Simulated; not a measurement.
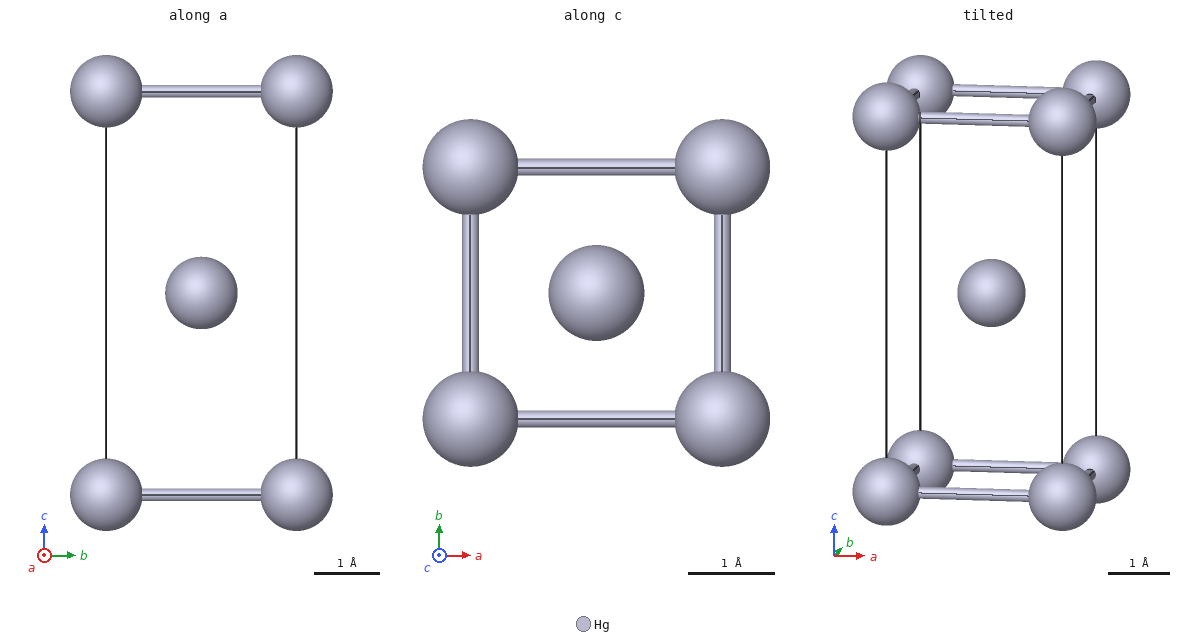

View along the a axis, along the c axis and slightly off an axis, drawn as a ball-and-stick model. The edges of the conventional unit cell are marked. Cell: a = 2.955 Å, b = 2.955 Å, c = 6.269 Å, α = 90.00°, β = 90.00°, γ = 90.00°.

Caption:

- The element is mercury.
- Its lattice is body-centred tetragonal, its space group I4/mmm (No. 139).
- The cell holds two atoms.
- Hg is linked to four Hg in a square planar arrangement at about 3.0 Å.
- The contacts within bonding distance build Hg layers parallel to (001).

The model was built from a structure listed in the Materials Project. The cell was then strained or its atoms displaced on purpose. It went into a calculation with the program.

Timing: the PBE+D3(BJ) single point behind this took 5.5 s of wall time on one thread (processor not recorded). The program was a development build.
